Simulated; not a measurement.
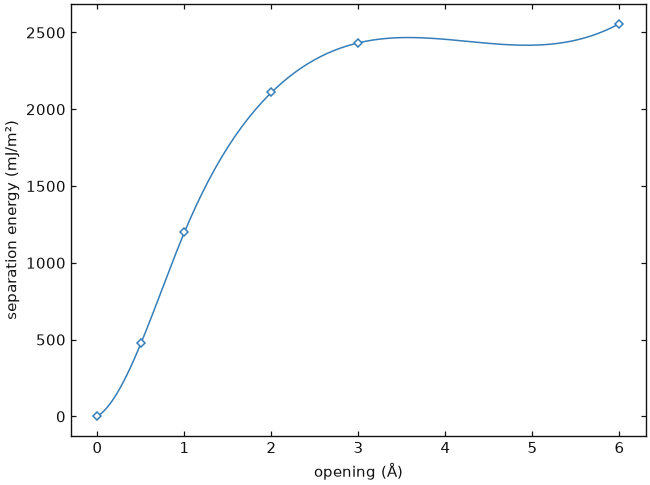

The figure shows the separation energy against opening for ZnS, space group P6_3mc (No. 186).

Starting cell:
```
CELL_PARAMETERS angstrom
-1.92275 -3.33029 6.30533
1.92275 -3.33029 0.00000
9.61373 3.33029 6.30533
ATOMIC_POSITIONS crystal
Zn 0.67058 0.99739 0.17719
Zn 0.92058 0.49739 0.92719
Zn 0.42058 0.49739 0.42719
Zn 0.17058 0.99739 0.67719
Zn 0.96225 0.24739 0.38552
Zn 0.21225 0.74739 0.13552
Zn 0.71225 0.74739 0.63552
Zn 0.46225 0.24739 0.88552
S 0.95150 0.81011 0.27083
S 0.20150 0.31011 0.02083
S 0.70150 0.31011 0.52083
S 0.45150 0.81011 0.77083
S 0.24317 0.06011 0.47916
S 0.49317 0.56011 0.22916
S 0.99317 0.56011 0.72916
S 0.74317 0.06011 0.97916
```

Computed with an electronic-structure code: rigid opening of a crystal across a plane by lengthening cell vector c along the normal, one cut a cell, unrelaxed, by plane-wave density functional theory with PAW datasets, free energies less that of the undisturbed cell; scalar-relativistic. Level: PBE, no spin polarisation.

- wave cutoff: 420 eV
- k mesh: 4×7×3
- occupations: Gaussian
- smearing width: 0.05 eV
- k shift: (0, 0, 0) (mesh steps)
- start: relaxed
- height of the cut: 0 (fraction of cell vector c)

From this curve and the settings, what does the calculation give for the traction and gap on the k mesh at the same points?

The traction goes from 0.01 GPa at opening 0.0 Å to 0.09 GPa at 6.0 Å, not monotonically, with a high of 14.49 GPa at 0.5 Å. The gap on the k mesh is zero at opening 2.0 Å, 3.0 Å and 6.0 Å and open elsewhere, at most 2.078 eV at 0.0 Å.

```csv
opening (Å),traction (GPa),gap on the k mesh (eV)
0.0,0.01,2.078
0.5,14.49,1.738
1.0,13.28,1.135
2.0,5.41,0.000
3.0,1.53,0.000
6.0,0.09,0.000
```

Note: gap closes along the scan on a mesh chosen for the insulator; odd k mesh can miss points on the zone edge.

Time and hardware: 6 of the runs behind this (PBE single point; inputs of 16 atoms) took 81 s to 3 min of wall time each (median 92 s), on 2 threads of Intel Xeon Platinum 8259CL (Skylake/Cascade Lake). Launch command: `dft run input.yaml --threads 2 --pin off --max-ram 5120MiB --backend cpu --events-out ev --progress --plain --runs-dir out`. The hosts were shared, and the program was a development build.
